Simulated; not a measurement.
Given this structure:

```yaml
crystal:
  lattice:
    - [6.35468, 0.00000, 0.00000]
    - [0.00000, 6.35468, 0.00000]
    - [0.00000, 0.00000, 6.35468]
  atoms:
    - { symbol: Cs, position: [0.00000, 0.00000, 0.00000] }
    - { symbol: H, position: [0.50000, 0.00000, 0.00000] }
    - { symbol: Cs, position: [0.00000, 0.50000, 0.50000] }
    - { symbol: H, position: [0.50000, 0.50000, 0.50000] }
    - { symbol: Cs, position: [0.50000, 0.00000, 0.50000] }
    - { symbol: H, position: [0.00000, 0.00000, 0.50000] }
    - { symbol: Cs, position: [0.50000, 0.50000, 0.00000] }
    - { symbol: H, position: [0.00000, 0.50000, 0.00000] }
```

### What would you see if this were drawn?

The material is CsH. It is face-centred cubic, space group Fm-3m (No. 225). The structure is of the kind named rock salt (NaCl type). In the cell are 4 Cs, 4 H, which makes 4 formula units. The coordination shell of Cs holds six H in an octahedral arrangement at 3.18 Å. H bonds to six Cs in an octahedral arrangement at 3.18 Å. The bonds build a three-dimensional framework.

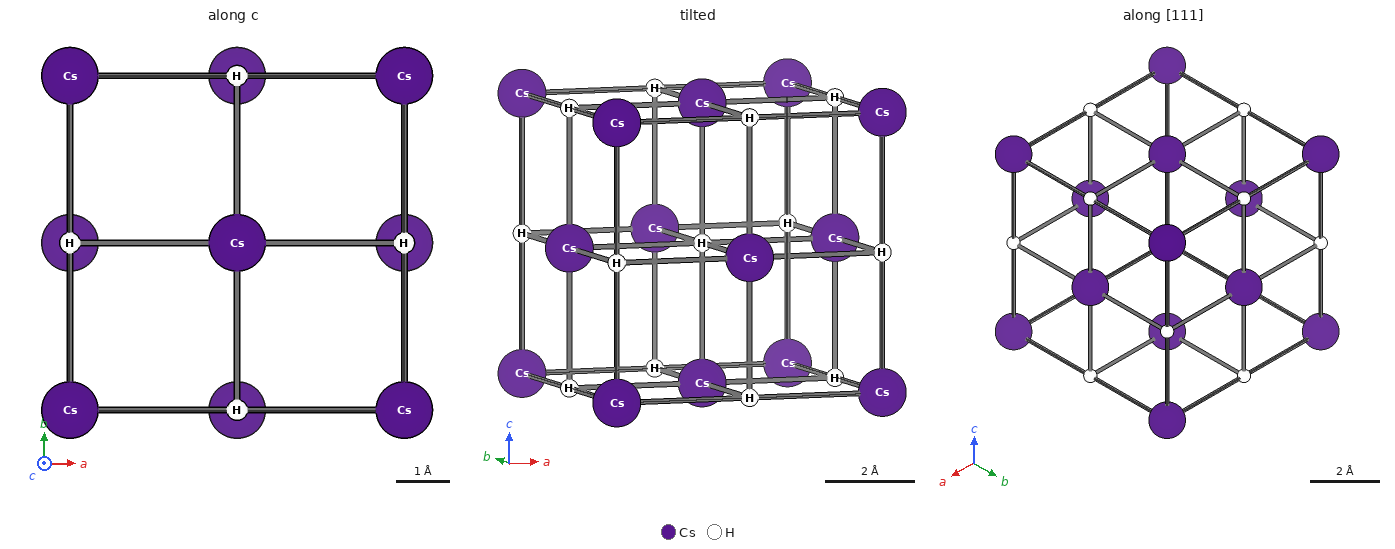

The figure gives a ball-and-stick picture of the atoms, viewed along the c axis, slightly off an axis and along [111]. The box is the conventional unit cell; atoms on or close to its faces, edges and corners are drawn wherever they repeat.

The initial geometry was a structure as deposited in the Crystallography Open Database. The cell was then strained or its atoms displaced on purpose. A calculation with the program used it as input.

The run behind this (2 atoms in its input) took 2.5 s of wall time on one thread of Intel Xeon 6975P-C (Granite Rapids), with a peak memory of 0.26 GiB. The command was `dft run input.yaml --threads 1 --pin off --max-ram 3072MiB --backend cpu --events-out ev --progress --plain --runs-dir out`. The host was shared, and the program was a development build.
